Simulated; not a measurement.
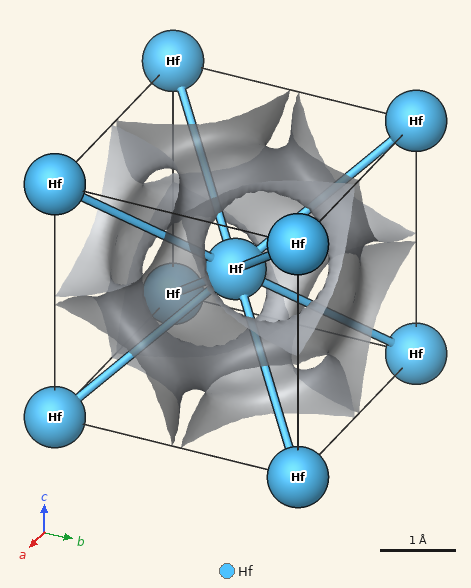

Figure. Hf. Isosurface of the electron localisation function at 0.55 (grey), seen at an oblique angle. Only the valence region is drawn (cores and ρ < 0.01 e/Å³ removed). Sticks mark near contacts.

Space group Im-3m; computed pressure about −3 GPa in this cell.

These are results of Kohn-Sham DFT of a periodic cell, r2SCAN0, built-in PAW, not measurements.

Input

```
crystal:
  lattice:
    - [-1.805, 1.805, 1.805]
    - [1.805, -1.805, 1.805]
    - [1.805, 1.805, -1.805]
  atoms:
    - { symbol: Hf, position: [0.0, 0.0, 0.0] }
hamiltonian:
  xc: r2scan0
  pseudopotentials: { kind: paw }
kpoints:
  mp_grid: { grid: [5, 5, 5] }
scf:
  occupations: { method: fermi_dirac, width: 0.05 }
output:
  forces: true
  stress: true
  eigenvalues: true
  write_density: true
  write_potential: true
  elf: true
  volumetric_format: npy
```

Below, planes, directions and counts refer to the conventional cell (a = 3.61 Å, b = 3.61 Å, c = 3.61 Å, α = 90.00°, β = 90.00°, γ = 90.00°).

> What do the ELF domains correspond to?

The ELF exceeds this value in one network that runs through the whole crystal, counted in one cell of 2 atoms. Any copies at cell faces, edges or corners count once. There are no localised bonds or lone pairs at this value.

Values along the shortest contacts:
Hf–Hf (3.13 Å): the ELF is about 0.20 at the midpoint: no localised pair shows between them.

Cost: the r2SCAN0 single point behind this needed 8.7 s on one NVIDIA H100 GPU, with 2 threads of AMD EPYC 7R13 (Zen 3). The host was shared, and the program was a development build.
